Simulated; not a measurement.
# Nudged elastic band, with input and output: Al4In4AgSb8 (charge +1) (part 3 of 3)

Continued. System: Al4In4AgSb8 (defect cell, 17 atoms in the cell, total charge +1). Method: DFT PBEsol, scalar-relativistic, plane waves, PAW, no spin polarisation; cutoff 420 eV, 3×3×3 k-mesh, Gaussian smearing of 0.02 eV. The structure derives from a Materials Project entry. It belongs to a series of runs on one base structure; here: climbing-image band for the jump of Ag by 1.35 A.

Geometry of the input (Å; fractional positions):
```
-4.4775  -4.4775  -6.3307
4.4775  -4.4775  6.3307
-4.4775  4.4775  6.3307
Al 0.5080  1.0028  0.4966
Al 0.4538  0.4710  1.0196
Al 0.9810  0.9800  1.0005
Al 1.0035  0.5029  0.5015
In 0.0025  0.9887  0.5072
In -0.0158  0.5027  0.9944
In 0.4829  0.9882  0.9877
In 0.5098  0.5026  0.5202
Sb 0.2578  0.8667  0.6103
Sb 0.2087  0.3455  0.1384
Sb 0.7251  0.8350  0.1119
Sb 0.7533  0.3670  0.6152
Sb 0.2604  0.3868  0.6560
Sb 0.2478  0.8833  0.1327
Sb 0.7330  0.3866  0.1284
Sb 0.7522  0.8833  0.6369
Ag -0.0777  0.2066  0.2870
```

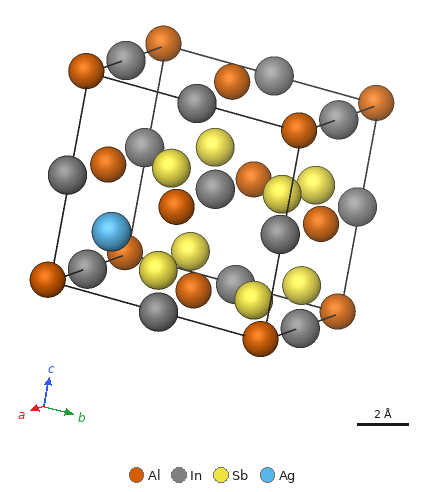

**Figure 1.** The starting structure (spheres-only view of the cell of the calculation, seen slightly off an axis). An atom can appear more than once, as a periodic image.

### Output, continued
```
  k-point 13: bands = ["-84.7921", "-48.3355", "-48.3275", "-48.2874", "-21.1248", "-21.1218", "-21.1135", "-21.1128", "-21.1059", "-21.1029", "-21.0913", "-21.0903", "-21.0900", "-21.0890", "-21.0794", "-21.0786", "-21.0687", "-21.0684", "-21.0643", "-21.0640", "-21.0613", "-21.0611", "-21.0582", "-21.0579", "-20.9708", "-20.9700", "-20.9635", "-20.9632", "-20.9571", "-20.9560", "-20.9471", "-20.9464", "-20.9460", "-20.9450", "-20.9382", "-20.9379", "-20.9345", "-20.9337", "-20.9333", "-20.9331", "-20.9235", "-20.9231", "-20.9221", "-20.9214", "-7.0929", "-7.0732", "-7.0702", "-7.0570", "-7.0538", "-7.0404", "-7.0365", "-7.0184", "-7.0162", "-7.0149", "-6.9997", "-6.9867", "-6.9821", "-6.9788", "-6.9735", "-6.9652", "-6.9462", "-6.9442", "-6.9397", "-6.9179", "-3.1620", "-2.3436", "-2.2218", "-2.2163", "-2.1325", "-2.0496", "-1.4899", "-1.4835", "1.3556", "1.4841", "1.8663", "1.9962", "2.0394", "2.1599", "2.5125", "2.5957", "2.6327", "2.7969", "2.9559", "3.2200", "4.0874", "4.5181", "4.5837", "4.5916", "4.9287", "4.9346", "5.0153", "5.1688", "5.2197", "5.4118", "5.4438", "6.0324", "6.0423", "6.5178", "6.5483", "6.6023", "6.7652", "8.2511", "8.6373", "9.0453", "9.1826", "9.4561", "9.5086", "9.6209", "9.8668", "9.9132", "9.9719", "10.0934", "10.2202", "10.8199", "11.0406", "11.1148", "11.1994", "11.4665", "11.5083", "11.5934", "11.6362", "11.7117"]
this run last wrote the band of iteration 4 to [file]
--- NEB band (7 images, 4 band iterations, 159 SCF iterations) ---
  forward barrier  = 0.034312 eV
  backward barrier = 0.034312 eV
  lagrangian_above_aufbau_ev (what the smearing adds, to first order; not taken off the barriers): saddle image -0.000002 eV, end points -0.000000 and -0.000000 eV
  climbing image's point = of an order that was not read
  energies are F+E_penalty+E_count in eV, relative to image 0
  image     s (Å)  Δ vs image 0  max|band force component| (eV/Å)
      0    0.0000      0.000000                                 —
      1    0.2865      0.008099                          1.365e-2
      2    0.5730      0.025124                          2.395e-2
  *   3    0.8596      0.034312                          2.304e-2
      4    1.1445      0.025329                          2.473e-2
      5    1.4294      0.008318                          1.559e-2
      6    1.7143      0.000000                                 —
  climbing-image geometry (image 3):
  cell:  # Å, volume = 507.6832 Å³
    - [-4.4775490539, -4.4775490539, -6.3307047644]
    - [4.4775490539, -4.4775490539, 6.3307047644]
    - [-4.4775490539, 4.4775490539, 6.3307047644]
  atoms:
    - { symbol: Al, position: [0.5016977887700564, 1.0004603287793654, 0.5013183308831501] }
    - { symbol: Al, position: [0.44819360228717936, 0.473402094095352, 0.9745460046307685] }
    - { symbol: Al, position: [0.9895821301383353, 0.987450220695199, 0.9990178505964147] }
    - { symbol: Al, position: [0.9896866390760095, 0.5013652036879988, 0.491608392417642] }
    - { symbol: In, position: [-0.011150599561561308, 0.9855305692134514, 0.49135876070349954] }
    - { symbol: In, position: [-0.011003487665697975, 0.5025886879310143, 0.9984131799018081] }
    - { symbol: In, position: [0.48384403370320656, 0.991364218859337, 0.9923776149652159] }
    - { symbol: In, position: [0.5154035320080754, 0.5073158729625276, 0.50814493505978] }
    - { symbol: Sb, position: [0.249617854730357, 0.8658389835935967, 0.6129678653023974] }
    - { symbol: Sb, position: [0.23425652242047776, 0.3575060979513467, 0.12327337143654794] }
    - { symbol: Sb, position: [0.7257684860035192, 0.837675134476505, 0.10343504219989552] }
    - { symbol: Sb, position: [0.7522859165347417, 0.36446458594211234, 0.6182201176313479] }
    - { symbol: Sb, position: [0.23428355572300005, 0.37596654603087887, 0.6119107806467519] }
    - { symbol: Sb, position: [0.24965190228076617, 0.883059462204344, 0.13759164150371617] }
    - { symbol: Sb, position: [0.7260589308933941, 0.3870568657579258, 0.12338647068672684] }
    - { symbol: Sb, position: [0.7522982080521468, 0.8870657294559982, 0.6350053845617106] }
    - { symbol: Ag, position: [-0.05973298644400581, 0.2194672553630467, 0.22058842882262722] }
```

### The last band as extended XYZ (Å, eV, eV/Å)
```
17
Lattice="-4.4775 -4.4775 -6.3307 4.4775 -4.4775 6.3307 -4.4775 4.4775 6.3307" Properties=species:S:1:pos:R:3:forces:R:3 image=0 energy=-82994.74634
Al   -0.0075   -4.5412    6.2764    0.0010   0.0052   0.0013
Al   -4.4884    0.4247    6.5637   -0.0027  -0.0025   0.0068
Al   -4.4843   -4.3009    6.3277   -0.0014   0.0064  -0.0028
Al   -4.4872   -4.4995    0.0054    0.0047  -0.0021   0.0003
In    2.1448   -2.1673    9.4544   -0.0056  -0.0004  -0.0039
In   -2.1311    2.2725    9.5774    0.0081   0.0006   0.0103
In   -2.1597   -2.1645    9.4521   -0.0087  -0.0146   0.0007
In   -2.3613   -2.2038    3.2480   -0.0071  -0.0042   0.0066
Sb   -0.0064   -2.3025    7.7186   -0.0041  -0.0011   0.0008
Sb   -0.0074   -1.8616    1.7425   -0.0013   0.0048  -0.0078
Sb   -0.0087   -6.4849    1.4040    0.0076   0.0054  -0.0092
Sb   -4.4845   -2.2613    1.4494   -0.0009   0.0025  -0.0073
Sb   -2.3713    0.0390    4.9526   -0.0057  -0.0006  -0.0005
Sb    2.2508   -4.4701    4.8630   -0.0016  -0.0028  -0.0010
Sb   -2.1260   -4.4381   -1.3807    0.0024   0.0060  -0.0081
Sb   -2.2650   -4.4707    4.8621    0.0011   0.0008   0.0007
Ag   -0.0118    0.7079    3.6166    0.0144  -0.0036   0.0129
17
Lattice="-4.4775 -4.4775 -6.3307 4.4775 -4.4775 6.3307 -4.4775 4.4775 6.3307" Properties=species:S:1:pos:R:3:forces:R:3 image=1 energy=-82994.73824
Al   -0.0129   -4.5011    6.3065    0.0059  -0.0023  -0.0063
Al   -4.4120    0.3779    6.4960   -0.0156   0.0058   0.0108
Al   -4.4825   -4.3268    6.3084    0.0042   0.0019  -0.0026
Al   -4.4534   -4.4881   -0.0002   -0.0055  -0.0069  -0.0058
In    2.2090   -2.1788    9.4411   -0.0048  -0.0085   0.0017
In   -2.1362    2.2683    9.5807    0.0085  -0.0023  -0.0023
In   -2.1683   -2.1657    9.4683    0.0109  -0.0016  -0.0059
In   -2.3525   -2.2481    3.2142   -0.0035   0.0015   0.0012
Sb    0.0077   -2.2697    7.7546    0.0070  -0.0071  -0.0105
Sb   -0.0008   -1.9218    1.6933    0.0074   0.0125   0.0076
Sb    0.0197   -6.5032    1.3755    0.0055   0.0022  -0.0055
Sb   -4.4957   -2.2468    1.4422    0.0028  -0.0031  -0.0061
Sb   -2.2957    0.0148    4.8974   -0.0106   0.0017   0.0124
Sb    2.2323   -4.4686    4.8730    0.0020  -0.0004  -0.0045
Sb   -2.1045   -4.4382   -1.3766    0.0058  -0.0045  -0.0044
Sb   -2.2505   -4.4883    4.8615    0.0066  -0.0041  -0.0029
Ag    0.0569    0.5429    3.4643   -0.0265   0.0154   0.0231
17
Lattice="-4.4775 -4.4775 -6.3307 4.4775 -4.4775 6.3307 -4.4775 4.4775 6.3307" Properties=species:S:1:pos:R:3:forces:R:3 image=2 energy=-82994.72122
Al   -0.0132   -4.4854    6.3239    0.0079   0.0016  -0.0055
Al   -4.3322    0.3122    6.4109   -0.0172   0.0095   0.0099
Al   -4.4819   -4.3527    6.3056    0.0027  -0.0003  -0.0042
Al   -4.4196   -4.4803    0.0097   -0.0067  -0.0070  -0.0058
In    2.2478   -2.1758    9.4299    0.0027  -0.0109   0.0001
In   -2.1539    2.2697    9.5785    0.0060  -0.0025  -0.0024
In   -2.1715   -2.1624    9.4819    0.0138   0.0051  -0.0071
In   -2.3337   -2.2805    3.1881   -0.0035  -0.0009  -0.0005
Sb    0.0150   -2.2557    7.7752    0.0137  -0.0090  -0.0083
Sb    0.0006   -2.0067    1.6288    0.0077   0.0120   0.0054
Sb    0.0342   -6.5196    1.3626    0.0092   0.0067  -0.0144
Sb   -4.5024   -2.2375    1.4500    0.0008  -0.0003  -0.0052
Sb   -2.2019    0.0061    4.8364   -0.0136  -0.0046   0.0205
Sb    2.2233   -4.4622    4.8792    0.0007   0.0042  -0.0007
Sb   -2.0898   -4.4345   -1.3715    0.0105  -0.0060   0.0017
Sb   -2.2423   -4.4966    4.8668    0.0084  -0.0072  -0.0025
Ag    0.1476    0.4016    3.3109   -0.0430   0.0097   0.0190
17
Lattice="-4.4775 -4.4775 -6.3307 4.4775 -4.4775 6.3307 -4.4775 4.4775 6.3307" Properties=species:S:1:pos:R:3:forces:R:3 image=3 energy=-82994.71203
Al   -0.0114   -4.4813    6.3312    0.0060   0.0059  -0.0002
Al   -4.2507    0.2371    6.3292   -0.0033  -0.0029  -0.0002
Al   -4.4827   -4.3791    6.3110   -0.0023  -0.0034   0.0003
Al   -4.3877   -4.4751    0.0208   -0.0037  -0.0023  -0.0004
In    2.2626   -2.1628    9.4203    0.0036  -0.0047   0.0004
In   -2.1708    2.2693    9.5721   -0.0047   0.0033  -0.0005
In   -2.1710   -2.1619    9.4954    0.0114   0.0114  -0.0001
In   -2.3115   -2.3040    3.1657   -0.0029  -0.0029   0.0000
Sb    0.0146   -2.2499    7.7816    0.0108  -0.0047  -0.0040
Sb   -0.0001   -2.0977    1.5607    0.0000  -0.0011  -0.0093
Sb    0.0379   -6.5373    1.3633    0.0028   0.0101  -0.0108
Sb   -4.5046   -2.2322    1.4586   -0.0042   0.0050  -0.0011
Sb   -2.1055    0.0074    4.7708   -0.0008  -0.0002   0.0099
Sb    2.2200   -4.4557    4.8810   -0.0047   0.0110   0.0042
Sb   -2.0704   -4.4316   -1.3650    0.0103   0.0025   0.0108
Sb   -2.2398   -4.4971    4.8732    0.0050  -0.0042   0.0011
Ag    0.2624    0.2725    3.1640   -0.0233  -0.0226  -0.0001
17
Lattice="-4.4775 -4.4775 -6.3307 4.4775 -4.4775 6.3307 -4.4775 4.4775 6.3307" Properties=species:S:1:pos:R:3:forces:R:3 image=4 energy=-82994.72101
Al   -0.0128   -4.4806    6.3382    0.0023   0.0073   0.0046
Al   -4.1727    0.1585    6.2484    0.0097  -0.0170  -0.0094
Al   -4.4851   -4.4083    6.3218   -0.0071  -0.0062   0.0057
Al   -4.3585   -4.4716    0.0258   -0.0010   0.0029   0.0044
In    2.2654   -2.1434    9.4137   -0.0023   0.0059   0.0024
In   -2.1810    2.2577    9.5625   -0.0109   0.0028   0.0002
In   -2.1684   -2.1600    9.5089    0.0055   0.0146   0.0072
In   -2.2855   -2.3235    3.1433   -0.0009  -0.0036   0.0009
Sb    0.0108   -2.2441    7.7828    0.0042   0.0006   0.0010
Sb    0.0012   -2.1908    1.4953   -0.0047  -0.0137  -0.0211
Sb    0.0377   -6.5542    1.3701   -0.0060   0.0099  -0.0031
Sb   -4.5015   -2.2321    1.4646   -0.0077   0.0089   0.0030
Sb   -2.0122    0.0109    4.7027    0.0116   0.0073  -0.0054
Sb    2.2170   -4.4526    4.8869   -0.0091   0.0148   0.0089
Sb   -2.0495   -4.4323   -1.3640    0.0083   0.0081   0.0143
Sb   -2.2423   -4.4924    4.8814   -0.0009   0.0014   0.0055
Ag    0.3943    0.1609    3.0183    0.0089  -0.0438  -0.0190
17
Lattice="-4.4775 -4.4775 -6.3307 4.4775 -4.4775 6.3307 -4.4775 4.4775 6.3307" Properties=species:S:1:pos:R:3:forces:R:3 image=5 energy=-82994.73802
Al   -0.0258   -4.4776    6.3550   -0.0018   0.0056   0.0060
Al   -4.1037    0.0814    6.1648    0.0067  -0.0162  -0.0107
Al   -4.4903   -4.4395    6.3310   -0.0068  -0.0057   0.0057
Al   -4.3297   -4.4694    0.0226    0.0010   0.0044   0.0027
In    2.2665   -2.1233    9.4111   -0.0027   0.0085   0.0024
In   -2.1814    2.2225    9.5515   -0.0082  -0.0047  -0.0015
In   -2.1687   -2.1544    9.5226   -0.0012   0.0111   0.0061
In   -2.2508   -2.3394    3.1171    0.0014  -0.0034  -0.0009
Sb    0.0068   -2.2325    7.7884    0.0005   0.0027   0.0044
Sb    0.0126   -2.2812    1.4347    0.0007  -0.0112  -0.0135
Sb    0.0368   -6.5673    1.3752   -0.0050   0.0065   0.0035
Sb   -4.4909   -2.2374    1.4696   -0.0044   0.0063   0.0032
Sb   -1.9250    0.0124    4.6380    0.0122   0.0074  -0.0074
Sb    2.2057   -4.4571    4.9068   -0.0074   0.0090   0.0108
Sb   -2.0294   -4.4440   -1.3763    0.0034   0.0053   0.0064
Sb   -2.2489   -4.4830    4.8887   -0.0036   0.0031   0.0057
Ag    0.5385    0.0728    2.8667    0.0152  -0.0287  -0.0227
17
Lattice="-4.4775 -4.4775 -6.3307 4.4775 -4.4775 6.3307 -4.4775 4.4775 6.3307" Properties=species:S:1:pos:R:3:forces:R:3 image=6 energy=-82994.74634
Al   -0.0637   -4.4700    6.3850    0.0052  -0.0010  -0.0013
Al   -4.0529    0.0108    6.0977   -0.0025   0.0027  -0.0068
Al   -4.4995   -4.4679    6.3253   -0.0021  -0.0047  -0.0003
Al   -4.3009   -4.4708    0.0030    0.0064   0.0014   0.0028
In    2.2738   -2.1163    9.4134   -0.0042   0.0071  -0.0066
In   -2.1645    2.1597    9.5400   -0.0146   0.0087  -0.0007
In   -2.1673   -2.1448    9.5377   -0.0004   0.0056   0.0039
In   -2.2051   -2.3465    3.0840    0.0006  -0.0081  -0.0103
Sb    0.0068   -2.2125    7.7993    0.0008  -0.0011  -0.0007
Sb    0.0394   -2.3515    1.3807    0.0060  -0.0024   0.0081
Sb    0.0390   -6.5838    1.3781   -0.0006   0.0057   0.0005
Sb   -4.4701   -2.2508    1.4677   -0.0028   0.0016   0.0010
Sb   -1.8616    0.0074    4.5882    0.0048   0.0013   0.0078
Sb    2.1750   -4.4712    4.9428   -0.0011   0.0041  -0.0008
Sb   -2.0073   -4.4688   -1.4040    0.0054  -0.0076   0.0092
Sb   -2.2613   -4.4706    4.8813    0.0025   0.0009   0.0073
Ag    0.7079    0.0118    2.7141   -0.0036  -0.0144  -0.0129
```

### Results in brief

- outcome: converged
- highest image above the start: 0.034 eV
- highest image above the end: 0.034 eV
- electrons treated: 202
- wall time: 16 min (CPU time 43 min)
- peak memory: 4.4 GiB

### Remarks

The cell is charged and computed with a neutralising background, so its energy and pressure depend on the cell and aren't those of a real crystal. The order of the saddle point was not checked.

Hardware: 4 threads of Arm Neoverse V2. The host was shared, and the program was a development build.
